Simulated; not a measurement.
Band-structure calculation, with input and output: AlP

- system: AlP (F-43m, 2 atoms in the cell)
- method: DFT, r2SCAN, plane waves, PAW, no spin polarisation

The structure derives from an entry of the Crystallography Open Database. The geometry comes from this level: r2SCAN.

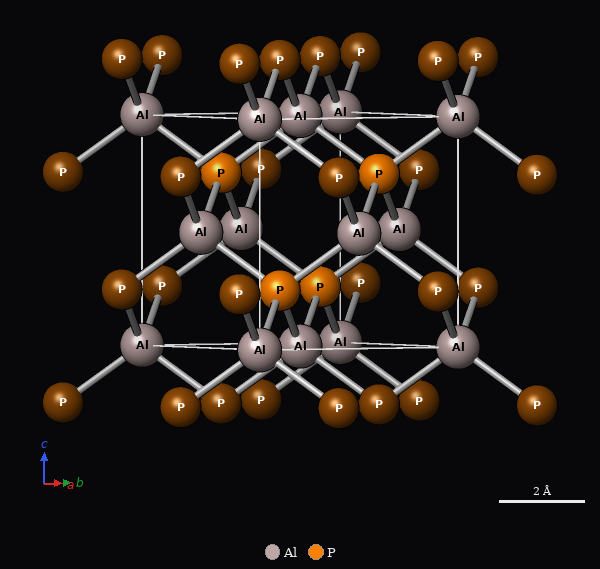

**Figure 1.** The input geometry (ball-and-stick view of the cell 4 times as large as that of the calculation, set on its symmetry axes, seen at an oblique angle; neighbours outside the cell are drawn fainter). Near neighbours in the crystal (not all of them lie inside the picture): Al has 4 P at 2.37 Å; P has 4 Al at 2.37 Å.

### Input file
```yaml
crystal:
  lattice:
    - [0.0, 2.7392607961, 2.7392607961]
    - [2.7392607961, 0.0, 2.7392607961]
    - [2.7392607961, 2.7392607961, 0.0]
  atoms:
    - { symbol: Al, position: [0.0, 0.0, 0.0] }
    - { symbol: P, position: [0.25, 0.25, 0.25] }
kpoints:
  mp_grid: { grid: [8, 8, 8] }
  band_path:
    path:
      - [0.0, 0.0, 0.0]
      - [-0.5, -0.5, 0.0]
      - [-0.375, -0.375, 0.25]
      - [-0.375, 0.0, 0.375]
      - [0.0, 0.0, 0.5]
      - [-0.5, -0.25, 0.25]
      - [0.0, 0.5, 0.5]
    npoints: 1
hamiltonian:
  xc: r2scan
scf:
  occupations: { method: fixed }
  n_extra_bands: 4
output:
  forces: true
  stress: true
  eigenvalues: true
  write_density: true
  write_potential: true
  elf: true
  volumetric_format: npy
```

Run on 2 threads of an Arm (aarch64) CPU, shared host.

Launched with:
```bash
dft run input.yaml --threads 2 --pin off --max-ram 2211MiB --backend cpu --events-out ev --progress --plain --runs-dir out
```

### Output
```
scf.n_extra_bands = 4 over 4 filled bands (N_el = 8.0): the run solves 8 bands
Engine: dft, aarch64-unknown-linux-gnu
Pseudopotentials: kind: paw
Pseudopotential: Al, paw, valence charge 3, recommended cutoff 500 eV (meta_gga), Al.paw
Pseudopotential: P, paw, valence charge 5, recommended cutoff 500 eV (meta_gga), P.paw
Functional definition: r2SCAN
  parameter k0 = 0.174
  parameter k1 = 0.065
  parameter a1 = 4.9479
  exchange = r2scan_x(k0 = k0, k1 = k1, a1 = a1)
  correlation = r2scan_c
Crystal: 2 atoms, lattice volume = 41.108 Å³
Basis set: ecut = 500 eV, 1037 PW (Γ), exchange–correlation on 120×120×120 points (64 copies of the dense FFT grid, shifted against one another)
Bands: 8, of which v1, the nominal top of the filled ones, is band 4 counted from 1 (3 counted from 0)
Symmetry: 24 space group operations
Space group: F-43m (ITA 216), of the structure as read, at distance tolerance 3.5e-5 Å
k-points: 29 of 512 (time reversal used)
Non-local potential: Al, projectors of the file, l = 0: 2, l = 1: 2, l = 2: 1
Non-local potential: P, projectors of the file, l = 0: 2, l = 1: 2, l = 2: 2
PAW form: soft (Blöchl's): semilocal exchange-correlation on the pseudo side does not see the compensation charge
PAW frozen core: Al, regenerated for the run's functional (the file was generated under x = pbe(κ = 0.804, μ = 0.2195149727645171), c = pbe(β = 0.06672455060314922))
PAW frozen core: P, regenerated for the run's functional (the file was generated under x = pbe(κ = 0.804, μ = 0.2195149727645171), c = pbe(β = 0.06672455060314922))
PAW one-centre angular grid: Al, 302 points (default); XC on 160 Gauss nodes
PAW one-centre angular grid: P, 302 points (default); XC on 160 Gauss nodes
Initial density: superposition of atomic densities (neutral atoms: chi_scale 0, normalization atom), corrected by the library's trained network
Initial wavefunctions: pseudopotential atomic-orbital guess
Functional: x = r2scan, c = r2scan; τ floored in thin density (d = 2e-4 eV/Å³)
SCF iter   1: F=—  HF=-1301.035963 eV  |F-HF|=—  |Δ(HF+E_count)|=         —  Δρ=2.86e-3  dr2=3.03e-3  dr2_τ=1.28e-2  ethr=1.77e-3  ⟨swp⟩=5.4  Hψ=1717  notcnv=0  defer=51
preconditioner: auto → none  [insulator: Δε(μ)=1.872 eV  Ē_g=10.590 eV  n_scr=8 (ndim 8)  ℏωp=16.4 eV  f_vac=0.000  ε∞_Penn≈3.4]
SCF iter   2: F=—  HF=-1301.066173 eV  |F-HF|=—  |Δ(HF+E_count)|=   3.02e-2  Δρ=1.91e-3  dr2=1.29e-3  dr2_τ=1.82e-5  ethr=3.79e-5  ⟨swp⟩=3.0  Hψ=688  notcnv=0  defer=55
SCF iter   3: F=—  HF=-1301.066295 eV  |F-HF|=—  |Δ(HF+E_count)|=   1.22e-4  Δρ=8.02e-4  dr2=4.89e-4  dr2_τ=7.02e-6  ethr=1.61e-5  ⟨swp⟩=2.7  Hψ=429  notcnv=0  defer=55
SCF iter   4: F=—  HF=-1301.066187 eV  |F-HF|=—  |Δ(HF+E_count)|=   1.08e-4  Δρ=1.66e-4  dr2=1.81e-5  dr2_τ=2.10e-7  ethr=6.11e-6  ⟨swp⟩=2.5  Hψ=398  notcnv=0  defer=52
SCF iter   5: F=—  HF=-1301.066190 eV  |F-HF|=—  |Δ(HF+E_count)|=   2.68e-6  Δρ=3.86e-5  dr2=5.38e-7  dr2_τ=1.23e-8  ethr=2.26e-7  ⟨swp⟩=2.1  Hψ=353  notcnv=0  defer=41
SCF iter   6: F=-1301.066190 eV  HF=-1301.066190 eV  |F-HF|=1.84e-9  |Δ(HF+E_count)|=   1.84e-7  Δρ=2.91e-6  dr2=2.84e-9  dr2_τ=8.57e-11  ethr=1.25e-9  ⟨swp⟩=13.1  Hψ=2291  notcnv=0
SCF 1 converged in 6 iterations: F = -1301.066190 eV  dr2 = 2.84e-9
  greatest PAW one-centre occupation: 0.776 electrons in one spin orbital (limit 2), on the P atom at site 1 (counted from 0), in its partial waves of l = 0
NSCF: frozen V_eff on 7 k-points
SCF converged after 6 iterations
Free energy (F): -1301.066190 eV
Harris-Foulkes:  -1301.066190 eV  (|F-HF|=1.84e-9)
Internal energy: -1301.066190 eV  (E = F + TS)
E sigma→0 (E₀):  -1301.066190 eV
Fermi energy:    4.787750 eV
--- Per-component energies (eV) ---
  E_band       = 1.707520
  E_kinetic    = 93.924744
  E_local      = -82.321769  (includes V_loc(G=0)·N_el)
  E_nonlocal   = 43.310218
  E_hartree    = 25.365917
  E_xc         = -95.644815
  E_vxc        = -96.655131  (∫ρ·V_xc dr)
  E_paw        = -1049.069585  (= ΣΔE_a)
  E_vpaw       = -11.358214  (= ΣTr[D̂ρ^β])
  E_aug_tail   = -0.000000  (compensation charges beyond the density's cutoff)
  E_vtau       = 4.076124  (kinetic-family band-sum trace: ∫τ·v_τ [+ j·A + Jᵃ·Aᵃ] dr)
  E_ewald      = -236.479949
  E_core_change = -0.150950  (= ΣΔE_core)
  E_smearing   = -0.000000  (= −TS)
  E_closure    = -0.000000  (closes the sum)
  Σ components = -1301.066190   (vs F -1301.066190, Δ=0.00e0)
--- Forces (eV/Å), atoms counted from 1 ---
  atom   1  Al     0.00000000    -0.00000000    -0.00000000
  atom   2  P     -0.00000000     0.00000000     0.00000000
  max |Σ_I F_I| component: 7.40e-17 eV/Å
--- Stress (GPa, compression-positive) ---
        0.006772       0.000000      -0.000000
        0.000000       0.006772       0.000000
        0.000000       0.000000       0.006772
  P = ⅓ Tr σ = 0.0068 GPa (0.068 kbar)
--- Band table (eV; the first three rows and the last of 29) ---
  k-point 0: bands = ["-7.1474", "4.7877", "4.7877", "4.7877", "8.6959", "9.7345", "9.7345", "9.7345"]
  k-point 1: bands = ["-6.9696", "3.5765", "4.6364", "4.6364", "9.0171", "10.0288", "10.0288", "10.3619"]
  k-point 2: bands = ["-6.4702", "1.5786", "4.3330", "4.3330", "8.5911", "10.3438", "10.3438", "12.3190"]
  k-point 28: bands = ["-4.7005", "-0.2026", "1.5457", "1.9358", "9.4881", "11.2226", "11.3717", "11.7076"]
```

### File rho_z.tsv
```
# z_ang	rho[e/angstrom^3]
# format = dft-planar-average/11
# lattice	0.000000000	2.739260796	2.739260796
# lattice	2.739260796	0.000000000	2.739260796
# lattice	2.739260796	2.739260796	0.000000000
# sites	2
# site	13	0.000000000	0.000000000	0.000000000
# site	15	1.369630398	1.369630398	1.369630398
0.000000	2.225222e-1
0.129130	2.539657e-1
0.258260	2.813796e-1
0.387390	3.010925e-1
0.516520	3.111522e-1
0.645650	3.118653e-1
0.774780	3.050885e-1
0.903910	2.932436e-1
1.033040	2.788735e-1
1.162170	2.643942e-1
1.291300	2.512855e-1
1.420430	2.391702e-1
1.549560	2.261011e-1
1.678690	2.101717e-1
1.807820	1.910959e-1
1.936950	1.704500e-1
2.066080	1.505423e-1
2.195210	1.331727e-1
2.324340	1.192288e-1
2.453470	1.088620e-1
2.582600	1.018040e-1
2.711730	9.766324e-2
2.840860	9.610746e-2
2.969990	9.703854e-2
3.099120	1.008196e-1
3.228250	1.083379e-1
3.357380	1.207021e-1
3.486510	1.387046e-1
3.615640	1.624117e-1
3.744770	1.909823e-1
```

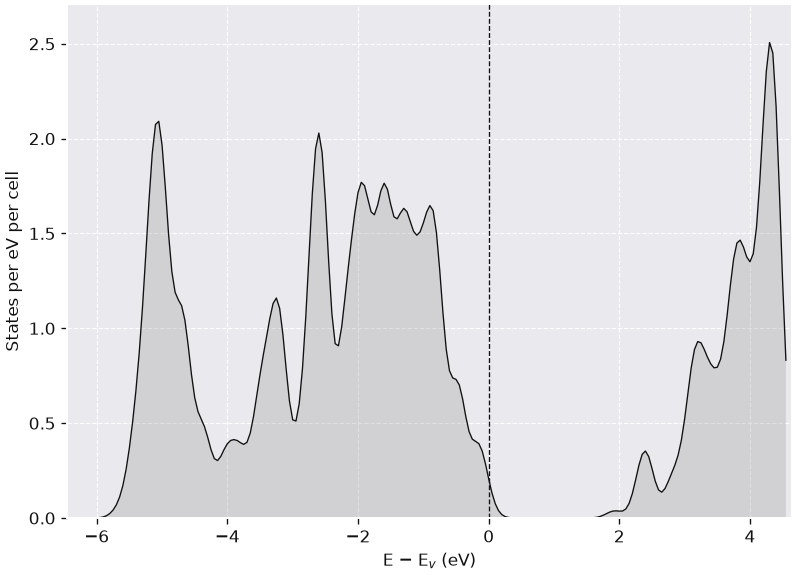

**Figure 2.** Density of states (the curve is built from the levels of the k mesh with Gaussians 0.3 eV wide, which also blur the band edges), with energies from the valence-band top. There is a gap of 1.93 eV on the k-point mesh. Small ripples come from the finite k-point mesh.

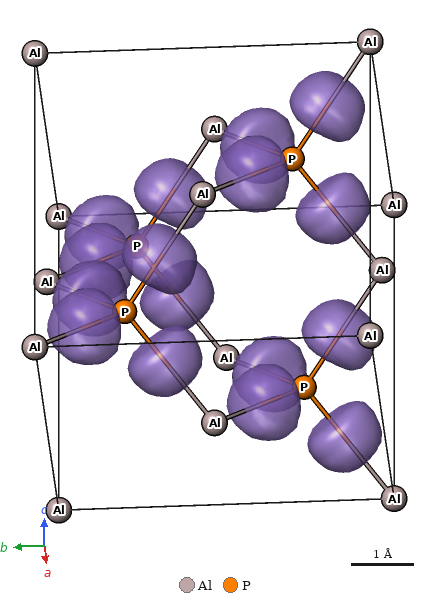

**Figure 3.** Isosurface of the ELF at 0.85 (purple), seen at an oblique angle. Core shells and regions of very low density are left out. Sticks mark near contacts. The outline is the cell set on symmetry axes. The ELF exceeds this value in 16 regions between bonded Al–P atoms (shared pairs), counted in one cell of 8 atoms. Along the contacts the grid gives the following. The plotted fields are those of the smooth pseudo-waves, so they aren't physical inside the PAW spheres.

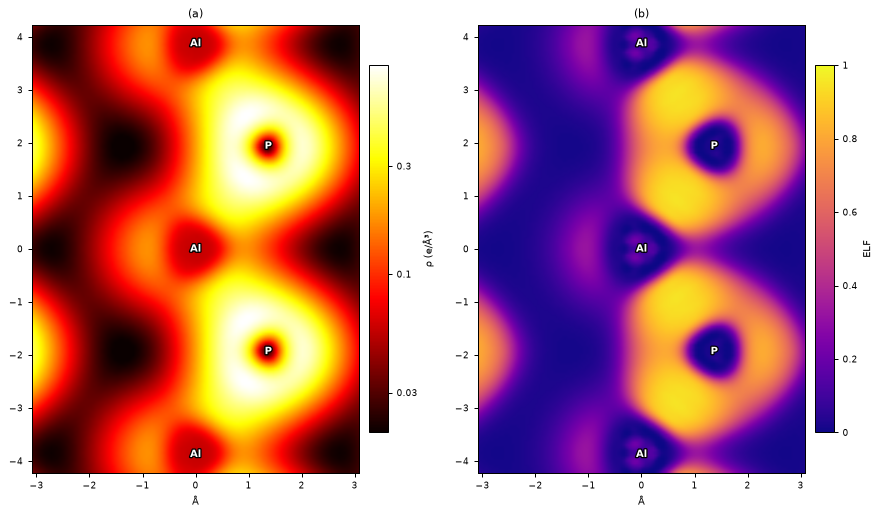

**Figure 4.** (a) valence pseudo-density; (b) electron localisation function on the (101) plane of the conventional cell. The plane passes through Al and P nuclei. Away from the nuclei the density in this plane falls to 0.02 e/Å³ at its lowest.

### Results in brief

| quantity | value |
| --- | --- |
| outcome | converged |
| space group (tolerance 0.01 Å) | F-43m (216) |
| electrons treated | 8 |
| free energy | −1301.0662 eV |
| Fermi energy | 4.788 eV |
| gap on the k-point mesh | 1.93 eV |
| pressure | 0.01 GPa |
| largest force (length of the vector) | under 0.001 eV/Å |
| wall time | 3.5 s (CPU time 6.8 s) |
| peak memory | 0.39 GiB |
